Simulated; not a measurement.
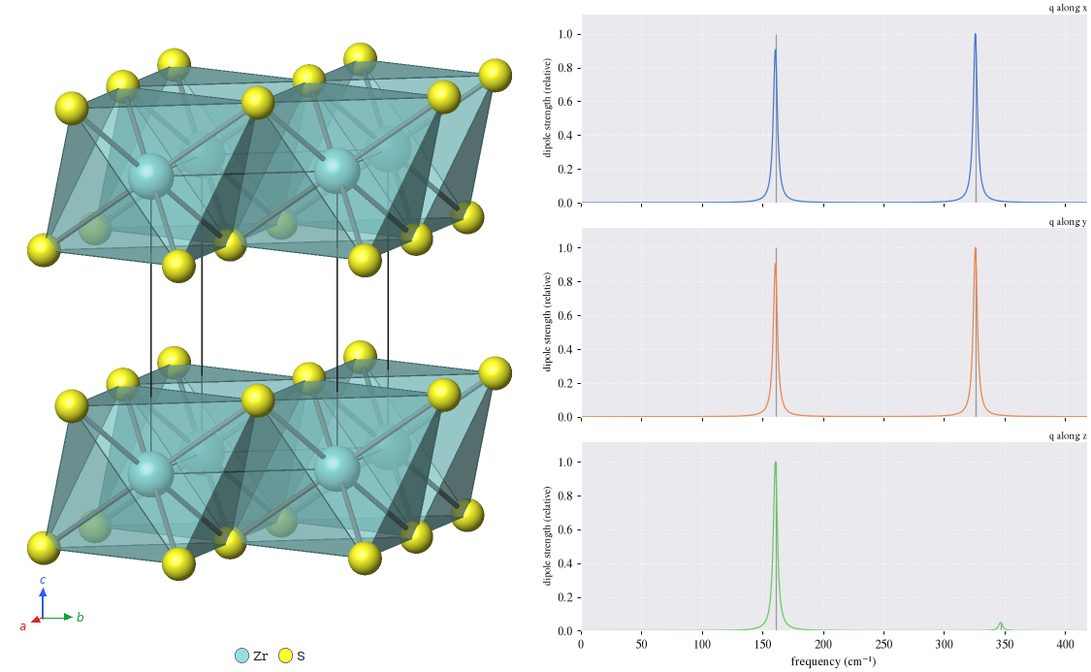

How it was computed, with an electronic-structure code: optical phonons of an insulator on the approach to the zone centre along x, y and z with the field of polar modes, imaginary frequencies are negative; plane waves with PAW datasets. Level: PBE with D3(BJ), no spin polarisation.

```
                            setting    value
                        wave cutoff   420 eV
                             k mesh  12×12×6
                        occupations    fixed
volume relative to the relaxed cell     0.98
```

Starting cell:
```cif
data_structure
_symmetry_space_group_name_H-M 'P 1'
_symmetry_Int_Tables_number 1
_cell_length_a 3.6215
_cell_length_b 3.6215
_cell_length_c 5.6465
_cell_angle_alpha 90.000
_cell_angle_beta 90.000
_cell_angle_gamma 120.000
_cell_volume 64.13
loop_
_atom_site_label
_atom_site_type_symbol
_atom_site_fract_x
_atom_site_fract_y
_atom_site_fract_z
_atom_site_occupancy
Zr1 Zr 0.00000 0.00000 0.00000 1
S1 S 0.33333 0.66667 0.25914 1
S2 S 0.66667 0.33333 0.74086 1
```

Polar optical modes, transverse and longitudinal, for each direction of approach to the zone centre for ZrS₂, space group P-3m1 (No. 164). Lines are broadened by Lorentzians of 4 cm⁻¹ full width; each panel is scaled to its strongest line. The conventional cell is drawn beside the plot.

Along x the polar lines lie at 160.8, 325.8, 326.1 cm⁻¹; along y the polar lines lie at 160.8, 325.8, 326.1 cm⁻¹; along z the polar lines lie at 160.8, 346.7 cm⁻¹ (lines above 2 % of the strongest).

Caveats: a crossing between the sampled k points may be missed.

The PBE+D3(BJ) phonon run behind this took 3.2 min on one thread of Intel Xeon Platinum 8488C (Sapphire Rapids), with a peak memory of 1.4 GiB. Launch command: `dft run input.yaml --threads 1 --pin off --max-ram 3072MiB --backend cpu --events-out ev --progress --plain --runs-dir out`. The host was shared with other jobs. The program was a development build.
